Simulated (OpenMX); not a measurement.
# WS2: 7 runs along one coordinate

System: WS2 (P6₃/mmc, 6 atoms in the cell).
Method: Kohn-Sham DFT of a periodic cell, PBE, OpenMX 2013 PBE set, no spin polarisation (OpenMX 3.8.5).

The 7 runs differ only in the geometry, by an even scaling of the cell at fixed fractional positions. The structure derives from an entry of the Crystallography Open Database.

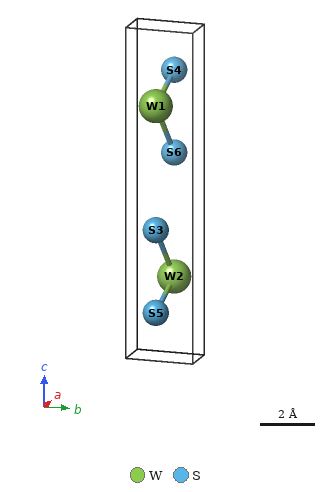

Figure 1. The structure of run 4 (ball-and-stick view of the cell of the calculation, seen at an oblique angle; atoms are numbered from 1 in the order of the input). An atom can appear more than once, as a periodic image.

### Input of run 4
```
System.CurrrentDirectory             ./
System.Name                          WS2
DATA.PATH                            ./DFT_DATA13
level.of.stdout                      1
level.of.fileout                     1
Species.Number                       2
<Definition.of.Atomic.Species
  W   W7.0-s3p2d2            W_PBE13
  S   S7.0-s2p2d1            S_PBE13
Definition.of.Atomic.Species>

Atoms.Number                         6
Atoms.SpeciesAndCoordinates.Unit     FRAC
<Atoms.SpeciesAndCoordinates
    1  W     0.6666666667    0.3333333333    0.7500000000   6.000  6.000
    2  W     0.3333333333    0.6666666667    0.2500000000   6.000  6.000
    3  S     0.6666666667    0.3333333333    0.3750000000   3.000  3.000
    4  S     0.3333333333    0.6666666667    0.8750000000   3.000  3.000
    5  S     0.6666666667    0.3333333333    0.1250000000   3.000  3.000
    6  S     0.3333333333    0.6666666667    0.6250000000   3.000  3.000
Atoms.SpeciesAndCoordinates>

Atoms.UnitVectors.Unit               Ang
<Atoms.UnitVectors
     3.1800000000    0.0000000000    0.0000000000
    -1.5900000000    2.7539607840    0.0000000000
     0.0000000000    0.0000000000   12.5000000000
Atoms.UnitVectors>

scf.XcType                           GGA-PBE
scf.SpinPolarization                 off
scf.ElectronicTemperature            580.226
scf.energycutoff                     400.0
scf.maxIter                          100
scf.EigenvalueSolver                 band
scf.Kgrid                            11 11 3
scf.Mixing.Type                      rmm-diisk
scf.Init.Mixing.Weight               0.05
scf.Min.Mixing.Weight                0.001
scf.Max.Mixing.Weight                0.3
scf.Mixing.History                   25
scf.Mixing.StartPulay                8
scf.criterion                        1.0e-8
scf.stress.tensor                    on
MD.Type                              nomd
Band.dispersion                      on
Band.Nkpath                          9
<Band.kpath
   10   0.000000  0.000000  0.000000    0.500000  0.000000  0.000000  G M
    6   0.500000  0.000000  0.000000    0.333333  0.333333  0.000000  M K
   11   0.333333  0.333333  0.000000    0.000000  0.000000  0.000000  K G
    4   0.000000  0.000000  0.000000    0.000000  0.000000  0.500000  G A
   10   0.000000  0.000000  0.500000    0.500000  0.000000  0.500000  A L
    6   0.500000  0.000000  0.500000    0.333333  0.333333  0.500000  L H
   11   0.333333  0.333333  0.500000    0.000000  0.000000  0.500000  H A
    4   0.500000  0.000000  0.500000    0.500000  0.000000  0.000000  L M
    4   0.333333  0.333333  0.000000    0.333333  0.333333  0.500000  K H
Band.kpath>
```

Command:
```bash
openmx WS2.dat -nt 1 > WS2.std
```

Run 3 has the same physical settings and fractional positions; its lattice vectors (Å) are:
```
   3.158657    0.000000    0.000000
  -1.579329    2.735477    0.000000
   0.000000    0.000000   12.416105
```

### Results, with one run withheld

| run | volume per atom (Å³) | free energy per atom, from the lowest run given (meV) | gap on the mesh (eV) |
| --- | --- | --- | --- |
| 1 | 17.150 | 88.54 | 1.03 |
| 2 | 17.515 | 53.37 | 1.05 |
| 3 | 17.880 | ? | ? |
| 4 | 18.245 | 11.01 | 1.09 |
| 5 | 18.610 | 1.99 | 1.10 |
| 6 | 18.975 | 0.00 | 1.11 |
| 7 | 19.340 | 4.32 | 1.12 |

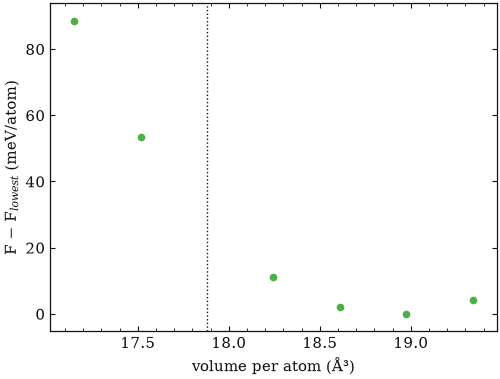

Figure 2. Free energy per atom of the runs given; the dotted line marks run 3.

What should run 3 give?

A cubic polynomial in V^(−2/3) (the Birch–Murnaghan form), fitted to the 6 runs given, misses them by at most 0.01 meV per atom. With x = V^(−2/3) − 0.14411 Å⁻², it reads F = 9.8488 + 6287.9 x + 9.949e+05 x² + 1.5038e+06 x³ (meV per atom). At run 3 it gives 27.85 meV per atom, and the run itself gives 27.86. The fit has its minimum at 18.902 Å³ per atom, where V d²F/dV² gives 147 GPa. Cell shape and fractional positions are held, so this is the stiffness under even scaling; the relaxed bulk modulus wasn't computed and can be far lower in a crystal of layers, chains or molecules like this one. The gap on the mesh goes, without turning, from 1.03 eV in run 1 to 1.12 eV in run 7; run 3 has 1.07 eV. These are gaps of this functional on this mesh, which can miss the band edges; they aren't the measured gap.

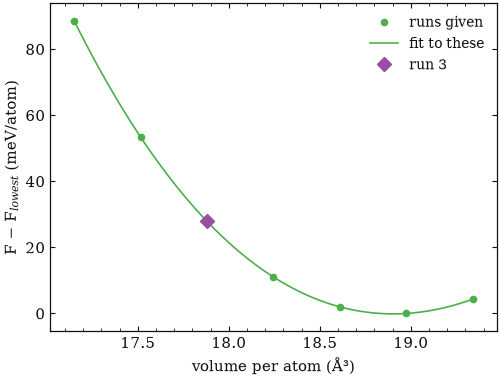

Figure 3. The fit and the withheld run.

### Some lines of the output (run 3)
```
[...]
  Cell_Volume =    723.964828103636 (Bohr^3)
        Total energy (Hartree) at MD = 1
   kloop=0
   kloop=1
   kloop=181
```

Notes: Spin–orbit coupling is left out, which matters for W. With a small basis of atomic orbitals these values can differ much from converged plane-wave results.

Wall time of the runs with 6 atoms in the input: PBE single point (6 runs), 5.1 to 6 min each; PBE band structure, 6.6 min. They ran on one thread of AMD EPYC 7R43 (Zen 3). The times give a sense of scale, and aren't a controlled comparison. The hosts were shared with other jobs, which can slow a run.
